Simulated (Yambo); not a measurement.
System: wurtzite BN, space group P6_3mc, 4 atoms in the cell; a = 2.554 Å, c = 4.227 Å (hexagonal axes). Starting point: PBEsol, PseudoDojo 0.4.1 SR PBEsol standard, no spin polarisation, no spin-orbit coupling, 6×6×4 k mesh, 1143 eV cutoff, fixed occupations (Yambo 5.3.0). Many-body step: HF with cutoff of exchange and Vxc 84 Ry.

In PBEsol the smallest gap over these k points is 5.04 eV, with direct gaps of 8.34 eV at Γ, 8.71 eV at M and 10.45 eV at K.

### What does HF give?

Over the k points that were corrected, the smallest gap goes from 5.04 eV in PBEsol (Γ to K) to 14.08 eV in HF (Γ to K), a change of +9.04 eV (+180 %). Counted from the valence top, the lowest empty level moves by +10.19 eV at Γ, +9.40 eV at M and +9.04 eV at K; over the 24 points that were corrected the shifts run from +9.04 to +10.29 eV: a spread of 1.25 eV on a mean of 9.70 eV, so one scissor shift doesn't describe this level. Only two empty levels a point were corrected, so a higher one could drop under them. The top filled level also moves against the valence top, by −1.63 eV at K.

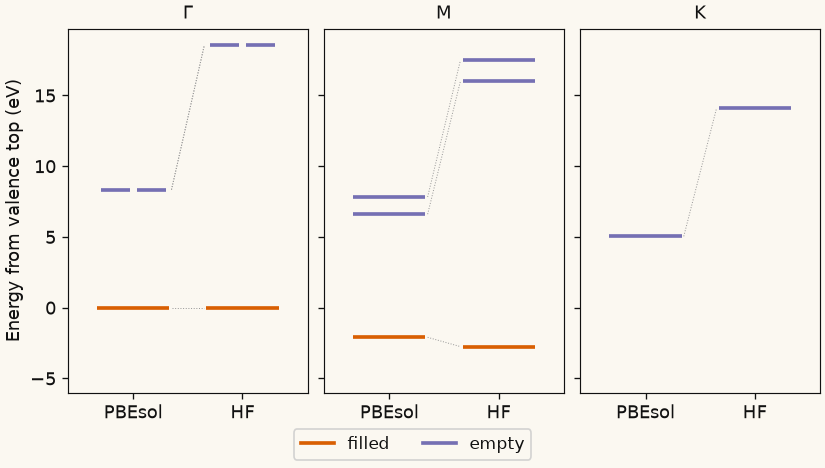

Levels at Γ, M and K in PBEsol and in HF, each set counted from its own valence top. Only the states that were corrected are drawn, so degenerate partners can be missing.

```csv
k point,PBEsol direct gap (eV),HF direct gap (eV)
Γ,8.34,18.53
M,8.71,18.76
K,10.45,21.12
```

Hartree-Fock has no screening and overstates gaps by far. The k mesh is coarse (spacing up to 0.47 Å⁻¹), so the values aren't converged. The usual form of BN is layered hexagonal.

Cost: the Yambo run behind this (4 atoms in its input) took 11 s of wall time on one thread of Arm Neoverse V2. The host was shared, so the time is rough. The ground-state run before it isn't counted.
